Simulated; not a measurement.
System: EuCd₂As₂ (space group P-3m1).

How it was computed, with an electronic-structure code: plane-wave DFT, collinear spins; energies at scaled volumes of the given cell, shape and fractions fixed, counted from the fit's minimum, third-order Birch-Murnaghan fit. All runs: collinear spin.

```csv
setting,value
k mesh,7×7×4
occupations,Fermi–Dirac
smearing width,0.05 eV
potentials,built-in PAW
wave cutoff,420 eV
density cutoff,1680 eV
```

Predict the energy against volume, with one curve for each functional. The cases: RPBE + D4; PBE + D3(BJ).

The fitted equilibrium volumes, smallest first, are PBE + D3(BJ) 24.425, RPBE + D4 24.676 Å³/atom. The fitted bulk moduli, smallest first, are RPBE + D4 54.6, PBE + D3(BJ) 57.9 GPa.

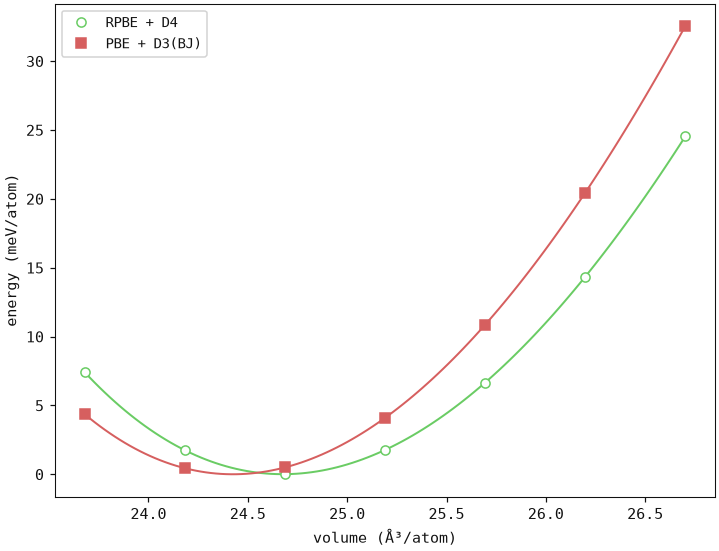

Keep in mind: the functional was run on potentials made for another functional (RPBE + D4); the atomic fractions, and in a volume scan the shape, are frozen while scaling, which makes layered, chain and framework solids too stiff.

Run times: 16 timed runs behind this (inputs of 5 atoms) needed 22 s to 3.1 min of wall time each (median 24 s), on 2 threads of Arm Neoverse V1. The hosts were shared with other jobs. The program was a development build.
